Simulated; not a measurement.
Single-point calculation of W$_{16}$S$_{31}$ (part 1 of 2)

System: W$_{16}$S$_{31}$ (defect cell, 47 atoms in the cell).
Method: DFT PBE, scalar-relativistic, plane waves, PAW, spin-polarised.

The structure derives from a Materials Project entry.

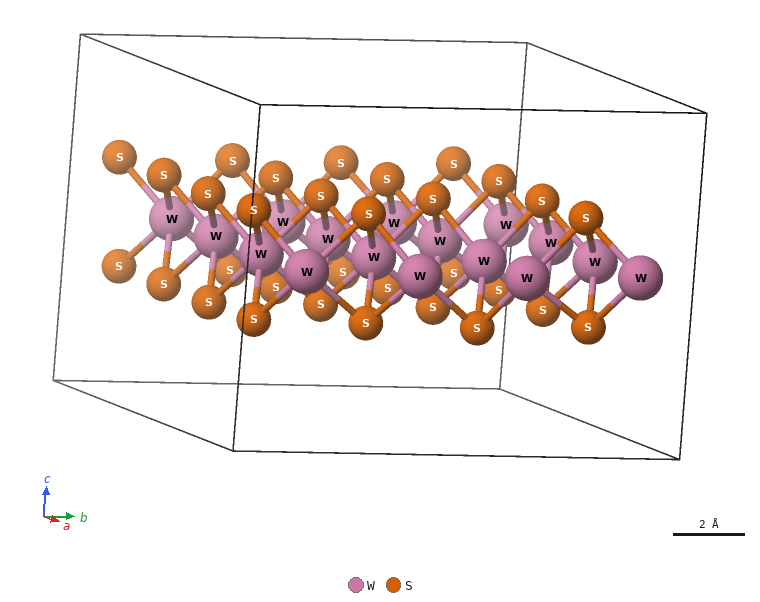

*The structure as given in the input (ball-and-stick view of the cell of the calculation, with the vacuum cut short, seen slightly off an axis). An atom can appear more than once, as a periodic image.*

Near neighbours in the periodic cell (some may lie outside the picture): W has 6 S at 2.40 to 2.44 Å; W has 5 S at 2.39 to 2.42 Å; S has 3 W at 2.39 to 2.44 Å.

**Key numbers**

| quantity | value |
| --- | --- |
| outcome | converged |
| electrons treated | 410 |
| free energy | −194158.8893 eV |
| Fermi energy | 0.912 eV |
| gap on the k-point mesh | 1.33 eV |
| net moment of the cell | 0.00 μB |
| integrated absolute moment | 0.00 μB |
| largest force (length of the vector) | 0.012 eV/Å |
| hardware | 4 threads of Intel Xeon (Granite Rapids), 32 GiB of memory available, shared host |
| wall time | 2.5 min (CPU time 9.9 min) |
| peak memory | 3.7 GiB |

**Notes**

Warnings of the run: starting moments were lost or changed. Spin–orbit coupling is left out, which matters for W.

**Input**
```yaml
crystal:
  lattice:
    - [6.367032, 11.028024, 0.0]
    - [12.734065, 0.0, 0.0]
    - [1.591758, 2.757006, -16.950578]
  atoms:
    - { symbol: W, position: [0.6682305267, 0.4178892213, -0.0008695359] }
    - { symbol: W, position: [0.9143032905, 0.4231026602, -0.0034899031], spin: 0.2 }
    - { symbol: W, position: [0.9162718416, 0.1676587951, 0.0012101857] }
    - { symbol: W, position: [0.1661344825, 0.9165354499, 0.0021539784] }
    - { symbol: W, position: [0.4174379889, 0.9155941147, 0.0012478019] }
    - { symbol: W, position: [0.6681806181, 0.9139562973, -0.0008071643] }
    - { symbol: W, position: [0.9162626729, 0.9155632992, 0.0012374799] }
    - { symbol: W, position: [0.4174994295, 0.6664511886, 0.0012091632] }
    - { symbol: W, position: [0.6740472414, 0.6633660977, -0.0034219093], spin: 0.2 }
    - { symbol: W, position: [0.914282052, 0.6633061079, -0.0033891021], spin: 0.2 }
    - { symbol: W, position: [0.1642814789, 0.4178561385, -0.0008538894] }
    - { symbol: W, position: [0.4162666533, 0.4170576693, 0.000804919] }
    - { symbol: W, position: [0.1653910548, 0.1676381359, 0.0012197658] }
    - { symbol: W, position: [0.4162080724, 0.1663188475, 0.0008167911] }
    - { symbol: W, position: [0.6669993589, 0.1663418807, 0.0008182127] }
    - { symbol: W, position: [0.1654088577, 0.6664414354, 0.0012191906] }
    - { symbol: S, position: [0.0540443443, 0.5830329659, 0.0915843552], spin: 0.2 }
    - { symbol: S, position: [0.0539256131, 0.3399384617, 0.0915493234], spin: 0.2 }
    - { symbol: S, position: [0.309999718, 0.0833898697, 0.0938329005] }
    - { symbol: S, position: [0.5612880042, 0.0811314997, 0.0925264941] }
    - { symbol: S, position: [0.8096247444, 0.0833699711, 0.0938200481] }
    - { symbol: S, position: [0.0591518841, 0.0844921232, 0.0942019405] }
    - { symbol: S, position: [0.5670796011, 0.8267763521, 0.0916112389], spin: 0.2 }
    - { symbol: S, position: [0.8102561002, 0.8267743836, 0.0916130052], spin: 0.2 }
    - { symbol: S, position: [0.0591574044, 0.8325454664, 0.0942120713] }
    - { symbol: S, position: [0.3100605465, 0.5829577729, 0.093798885] }
    - { symbol: S, position: [0.5671416249, 0.5830719322, 0.0915541319], spin: 0.2 }
    - { symbol: S, position: [0.308072548, 0.3343196351, 0.092515029] }
    - { symbol: S, position: [0.5613125453, 0.3343306536, 0.09253731] }
    - { symbol: S, position: [0.8102803561, 0.3399896347, 0.0915365735], spin: 0.2 }
    - { symbol: S, position: [0.3110644665, 0.8325766435, 0.094208331] }
    - { symbol: S, position: [0.6064980471, 0.5851132423, 0.9065533538] }
    - { symbol: S, position: [0.858004379, 0.5833100622, 0.9014432554], spin: 0.2 }
    - { symbol: S, position: [0.8586264049, 0.3329393685, 0.9065342984] }
    - { symbol: S, position: [0.106134081, 0.0829992798, 0.9092773755] }
    - { symbol: S, position: [0.3556882389, 0.0827679135, 0.90887752] }
    - { symbol: S, position: [0.6063459109, 0.0832499913, 0.908074386] }
    - { symbol: S, position: [0.8570013592, 0.0827857986, 0.9088693965] }
    - { symbol: S, position: [0.3558215735, 0.8333466426, 0.9092841524] }
    - { symbol: S, position: [0.60636943, 0.8316765504, 0.9065868447] }
    - { symbol: S, position: [0.8585503064, 0.8315912271, 0.90659378] }
    - { symbol: S, position: [0.105091748, 0.5850806108, 0.9065699104] }
    - { symbol: S, position: [0.3557459646, 0.5840541354, 0.9088566643] }
    - { symbol: S, position: [0.1051586575, 0.3328868055, 0.9065364436] }
    - { symbol: S, position: [0.3563680105, 0.3332187042, 0.9080402692] }
    - { symbol: S, position: [0.6063577671, 0.3332064772, 0.9080193302] }
    - { symbol: S, position: [0.1061281978, 0.8333121013, 0.9092719178] }
magnetization:
  spin_polarized: true
basis:
  ecutwfc: 420
  fft_grid_basis: typed
kpoints:
  mp_grid: { grid: [1, 1, 1] }
hamiltonian:
  xc: pbe
  pseudopotentials: { kind: paw }
scf:
  occupations: { method: gaussian, width: 0.05 }
output:
  forces: true
  stress: false
  eigenvalues: true
  bader: true
  write_density: true
  volumetric_format: npy
  populations: true
```

Run as:
```bash
dft run input.yaml --threads 4 --pin off --max-ram 10240MiB --backend cpu --events-out ev --progress --plain --runs-dir out
```

**Output**
```
Engine: dft, x86_64-unknown-linux-gnu
Pseudopotentials: kind: paw
Pseudopotential: W, paw, valence charge 14, recommended cutoff 420 eV (normal), W.paw
Pseudopotential: S, paw, valence charge 6, recommended cutoff 420 eV (normal), S.paw
Functional definition: PBE
  parameter kappa = 0.804
  parameter beta = 0.06672455060314922
  exchange = pbe_x(kappa = kappa, mu = beta*pi^2/3)
  correlation = pbe_c(beta = beta)
Crystal: 47 atoms, lattice volume = 2380.396 Å³
Basis set: ecut = 420 eV, 46563 PW (Γ), exchange–correlation on 180×180×240 points (8 copies of the dense FFT grid, shifted against one another)
Bands: 253, of which v1, the nominal top of the filled ones, is band 205 counted from 1 (204 counted from 0)
Symmetry: 1 space group operations
Space group: P1 (ITA 1), of the structure as read, at distance tolerance 1.3e-4 Å
Magnetic group: BNS 1.1 (UNI 1), of the structure as read, at distance tolerance 1.3e-4 Å
k-points: 1
Non-local potential: W, projectors of the file, l = 0: 3, l = 1: 2, l = 2: 2, l = 3: 1
Non-local potential: S, projectors of the file, l = 0: 2, l = 1: 2, l = 2: 2
PAW form: soft (Blöchl's): semilocal exchange-correlation on the pseudo side does not see the compensation charge
PAW one-centre angular grid: W, 590 points (default); XC on 64 Gauss nodes
PAW one-centre angular grid: S, 110 points (default); XC on 64 Gauss nodes
Initial density: superposition of atomic densities (neutral atoms: chi_scale 0, normalization atom)
Starting moments: Σ|m| = 2 μB on 10 of 47 sites
Initial wavefunctions: pseudopotential atomic-orbital guess
Functional: x = pbe(κ = 0.804, μ = 0.2195149727645171), c = pbe(β = 0.06672455060314922)
SCF iter   1: F=—  HF=-194160.813924 eV  |F-HF|=—  |Δ(HF+E_count)|=         —  Δρ=1.38e-2 (↑1.38e-2 ↓1.38e-2)  dr2=2.13e1  dr2_m=6.69e-2  M=0.000 μB ∫|m|=0.222 μB  β_m=0.30  ethr=3.10e-3  ⟨swp⟩=8.0  Hψ=2315  notcnv=0
Mixer restart at iter 1: flushing history
preconditioner: auto → Resta (q_TF=auto, 2.035 Å⁻¹)  ε∞=3.2  [insulator: Δε(μ)=1.324 eV  Ē_g=8.549 eV  σ=0.050 eV  W_gap=1.00  n_scr=330 (ndim 8)  ℏωp=12.8 eV  f_vac=0.601  D(μ)=0.00/eV (n_scr^D=0)  ε∞_Penn≈3.2  vacuum switching on, ρ_ref=5.3e-3 e/Å³]
spin=Collinear: Resta preconditioning applied to the charge; magnetization (m = ρ↑ − ρ↓) channel mixes plain (no charge-response kernel on spin).
SCF iter   2: F=—  HF=-194158.345816 eV  |F-HF|=—  |Δ(HF+E_count)|=    2.47e0  Δρ=8.67e-3 (↑8.58e-3 ↓8.67e-3)  dr2=7.73e0  dr2_m=3.42e-2  M=0.000 μB ∫|m|=0.169 μB  β_m=0.48  ethr=3.10e-3  ⟨swp⟩=3.0  Hψ=878  notcnv=0  defer=80
SCF iter   3: F=—  HF=-194158.687221 eV  |F-HF|=—  |Δ(HF+E_count)|=   3.41e-1  Δρ=3.39e-3 (↑3.28e-3 ↓3.39e-3)  dr2=1.19e0  dr2_m=3.96e-3  M=0.000 μB ∫|m|=0.073 μB  β_m=0.50  ethr=1.89e-3  ⟨swp⟩=3.0  Hψ=754  notcnv=0  defer=80
SCF iter   4: F=—  HF=-194158.886976 eV  |F-HF|=—  |Δ(HF+E_count)|=   2.00e-1  Δρ=1.29e-3 (↑1.27e-3 ↓1.29e-3)  dr2=2.34e-1  dr2_m=4.40e-4  M=0.000 μB ∫|m|=0.046 μB  β_m=0.55  ethr=2.90e-4  ⟨swp⟩=3.5  Hψ=1019  notcnv=0  defer=80
SCF iter   5: F=—  HF=-194158.893105 eV  |F-HF|=—  |Δ(HF+E_count)|=   6.13e-3  Δρ=5.49e-4 (↑5.49e-4 ↓5.41e-4)  dr2=8.51e-2  dr2_m=4.28e-5  M=0.000 μB ∫|m|=0.029 μB  β_m=0.53  ethr=5.70e-5  ⟨swp⟩=3.0  Hψ=752  notcnv=0  defer=80
SCF iter   6: F=—  HF=-194158.887946 eV  |F-HF|=—  |Δ(HF+E_count)|=   5.16e-3  Δρ=2.49e-4 (↑2.49e-4 ↓2.40e-4)  dr2=1.74e-2  dr2_m=8.04e-6  M=0.000 μB ∫|m|=0.015 μB  β_m=0.50  ethr=2.07e-5  ⟨swp⟩=2.0  Hψ=698  notcnv=0  defer=80
SCF iter   7: F=—  HF=-194158.887612 eV  |F-HF|=—  |Δ(HF+E_count)|=   3.34e-4  Δρ=1.20e-4 (↑1.18e-4 ↓1.20e-4)  dr2=1.72e-3  dr2_m=4.86e-6  M=0.000 μB ∫|m|=0.008 μB  β_m=0.63  ethr=4.23e-6  ⟨swp⟩=2.0  Hψ=701  notcnv=0  defer=80
SCF iter   8: F=—  HF=-194158.889159 eV  |F-HF|=—  |Δ(HF+E_count)|=   1.55e-3  Δρ=4.84e-5 (↑4.76e-5 ↓4.84e-5)  dr2=6.12e-4  dr2_m=4.01e-7  M=0.000 μB ∫|m|=0.002 μB  β_m=0.62  ethr=4.20e-7  ⟨swp⟩=2.0  Hψ=760  notcnv=0  defer=80
SCF iter   9: F=—  HF=-194158.889290 eV  |F-HF|=—  |Δ(HF+E_count)|=   1.32e-4  Δρ=2.03e-5 (↑1.92e-5 ↓2.03e-5)  dr2=1.34e-4  dr2_m=6.87e-8  M=0.000 μB ∫|m|=0.001 μB  β_m=0.58  ethr=1.49e-7  ⟨swp⟩=2.0  Hψ=707  notcnv=0  defer=80
SCF iter  10: F=—  HF=-194158.889281 eV  |F-HF|=—  |Δ(HF+E_count)|=   9.45e-6  Δρ=7.92e-6 (↑7.87e-6 ↓7.92e-6)  dr2=1.33e-5  dr2_m=2.88e-8  M=0.000 μB ∫|m|=0.001 μB  β_m=0.64  ethr=3.27e-8  ⟨swp⟩=2.0  Hψ=728  notcnv=0  defer=80
SCF iter  11: F=—  HF=-194158.889286 eV  |F-HF|=—  |Δ(HF+E_count)|=   5.48e-6  Δρ=6.52e-6 (↑6.52e-6 ↓6.43e-6)  dr2=1.30e-5  dr2_m=8.07e-9  M=0.000 μB ∫|m|=0.000 μB  β_m=0.55  ethr=3.24e-9  ⟨swp⟩=2.5  Hψ=736  notcnv=0  defer=80
SCF iter  12: F=—  HF=-194158.889286 eV  |F-HF|=—  |Δ(HF+E_count)|=   3.60e-7  Δρ=2.59e-6 (↑2.59e-6 ↓2.56e-6)  dr2=1.51e-6  dr2_m=2.62e-9  M=0.000 μB ∫|m|=0.000 μB  β_m=0.59  ethr=3.17e-9  ⟨swp⟩=2.0  Hψ=628  notcnv=0  defer=80
SCF iter  13: F=—  HF=-194158.889286 eV  |F-HF|=—  |Δ(HF+E_count)|=   1.70e-7  Δρ=8.99e-7 (↑8.76e-7 ↓8.99e-7)  dr2=1.99e-7  dr2_m=4.56e-10  M=0.000 μB ∫|m|=0.000 μB  β_m=0.62  ethr=3.67e-10  ⟨swp⟩=2.0  Hψ=757  notcnv=0  defer=80
SCF iter  14: F=—  HF=-194158.889286 eV  |F-HF|=—  |Δ(HF+E_count)|=   3.34e-8  Δρ=5.86e-7 (↑5.86e-7 ↓5.78e-7)  dr2=1.03e-7  dr2_m=8.80e-11  M=0.000 μB ∫|m|=0.000 μB  β_m=0.52  ethr=4.84e-11  ⟨swp⟩=2.0  Hψ=735  notcnv=0  defer=80
SCF iter  15: F=-194158.889286 eV  HF=-194158.889286 eV  |F-HF|=5.82e-10  |Δ(HF+E_count)|=   5.97e-9  Δρ=1.66e-7 (↑1.66e-7 ↓1.66e-7)  dr2=4.31e-9  dr2_m=3.47e-11  M=0.000 μB ∫|m|=0.000 μB  ethr=2.44e-11  ⟨swp⟩=14.0  Hψ=2415  notcnv=0
SCF 1 converged in 15 iterations: F = -194158.889286 eV  dr2 = 4.31e-9
  greatest PAW one-centre occupation: 1.000 electrons in one spin orbital (limit 2), on the W atom at site 9 (counted from 0), in its partial waves of l = 0
```

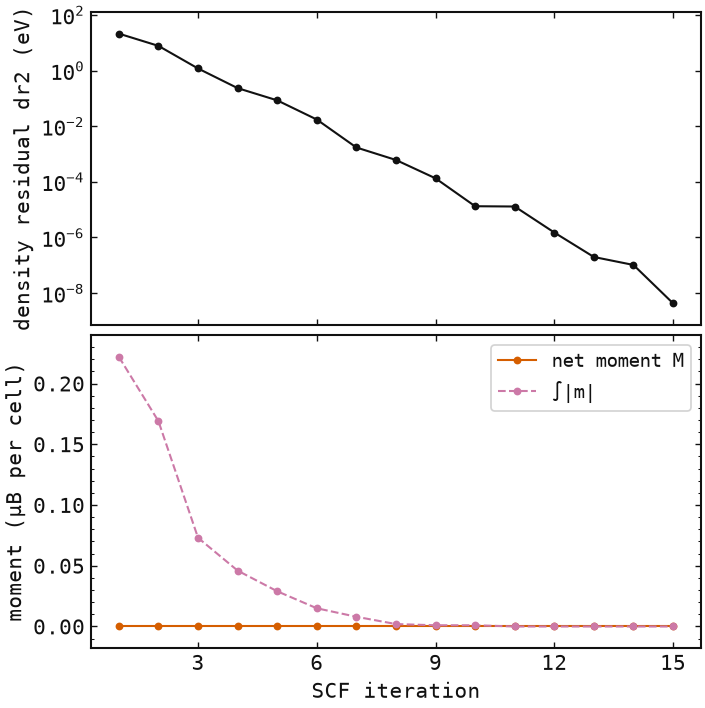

*Convergence of the self-consistent field: density residual dr2 and magnetic moment against the SCF iteration.*

The residual falls at every step. The net moment stays at 0.0 μB per cell, and ∫|m| falls to zero.

```
iteration 15: the least curvature of the free energy that was read at this close is 0.504 (0.633 in the run's own bands): not negative
WARN: the starting moments were not kept: the SCF closed with an absolute magnetisation of 3.4e-5 μB, where they sum to 2 μB in size (10 sites). That is at most 0.1 of that sum. Measured as dr2_m measures the in/out step, that magnetisation stands 1.1e-11 eV from none, at or under the dr2_threshold of 1.0e-7 eV: it is no larger than a step whose dr2_m would equal this threshold. The system may hold no moment; this SCF shows only that its start led to no more than that. To try another start: raise the starting moments (crystal.atoms[].spin, magnetization.per_species, magnetization.initial_magnetization, or on a non-collinear deck that types none of these the spinor_matrix: blocks that start its atoms; where the total moment is fixed, keep their sum and leave initial_magnetization as it is; typed ones take the place of any that the run laid by itself, positive ones on a crystal's lanthanoids without a Hubbard term where scf.initial_density.shell_occupations: [] is typed) or, if the notice of its spin-set hold's release reads "site moments contracting" or "site moments show no strong build", lengthen the hold (scf.mixing.spin_hold: { on: { confirm: 4 } }). Each may lead to a state that holds a moment. A second SCF, from the converged charge density, with the starting moments and any scf.initial_density.shell_occupations laid on it anew, would have followed, and was not run: the deck does not ask for one (magnetization.retry_lost_moments is false, the default). To let it run, set magnetization.retry_lost_moments: true and run the deck again, where that key's refused combinations let it; where memory then withholds it, that run's warning says so.
SCF converged after 15 iterations
Magnetization: 0.0000 μB (205.0000 up, 205.0000 down)
Absolute magnetization: 0.0000 μB (∫|ρ↑−ρ↓|, with the PAW one-centre terms)
Spin contamination: 0.0000 ħ² per cell (⟨S²⟩ above its minimum at these occupations)
Per-site moments (μB) at R_I (Å): [(-4.985765157202286e-7, 0.991208043822342), (-5.627285378104972e-7, 0.9864023445321184), (1.8893460877177216e-7, 0.9947545226103105), (2.4150732302250766e-6, 0.9975540135036131), (3.971504370452294e-7, 0.9948083959284175), (-3.98189596405649e-7, 0.9913393962145441), (2.2796152256474122e-7, 0.9948843638969644), (2.3773865412831903e-7, 0.9947759929532495), (-5.758222014394188e-7, 0.9866086319228168), (-6.032503493536485e-7, 0.986401242810767), (-4.0541611336637523e-7, 0.9912675900814396), (-1.5033446801932473e-6, 0.9952113780215943), (4.4696203574761314e-7, 0.9948053553021887), (-1.3922174714861609e-6, 0.9953760956683189), (-1.5323823197928432e-6, 0.9952775947692587), (2.825576170906587e-7, 0.9947890888343375), (7.239983672873187e-8, 0.9914247801339149), (5.193701068329633e-8, 0.9912675900814396), (1.7624996394610293e-7, 0.9962098013986656), (5.271840930603356e-7, 0.9976228484383989), (2.548917902960897e-7, 0.9961189702255215), (-2.9247873702197405e-7, 0.9969387066547862), (5.60956772838358e-8, 0.9913393962145441), (7.633456351801477e-8, 0.991361806782639), (-2.728105846074967e-7, 0.996864710700703), (2.3149654669938821e-7, 0.9961666414718634), (9.017688110569991e-8, 0.9913874318273806), (5.274202736835418e-7, 0.9975989874938234), (5.599111608214166e-7, 0.9976517732142887), (9.648173383301017e-8, 0.991208043822342), (-2.8888231130203336e-7, 0.9968786829226458), (1.5434984723400125e-7, 0.9916631627523481), (2.0077062350186048e-7, 0.986401242810767), (1.6546066202108717e-7, 0.9915526817356178), (-3.489013459573525e-7, 0.9947545226103105), (1.2082884384928374e-7, 0.9953760956683189), (4.6401307242605377e-7, 0.9985903958458933), (2.009347104707556e-7, 0.9952775947692587), (-3.4358339524884334e-7, 0.9947759929532495), (1.20980312833137e-7, 0.9915421172052543), (1.4800301618973113e-7, 0.9915490519686104), (1.3777093029439316e-7, 0.9917082369657823), (1.8230611520018955e-7, 0.9952113780215943), (1.21363308301832e-7, 0.9916474197454445), (4.664138600813157e-7, 0.9986306155209062), (4.960621922500023e-7, 0.9986101772642435), (-3.3146382613301285e-7, 0.9947890888343375)]
Free energy (F): -194158.889286 eV
Harris-Foulkes:  -194158.889286 eV  (|F-HF|=5.82e-10)
Internal energy: -194158.889286 eV  (E = F + TS)
E sigma→0 (E₀):  -194158.889286 eV
Fermi energy:    0.911612 eV
```
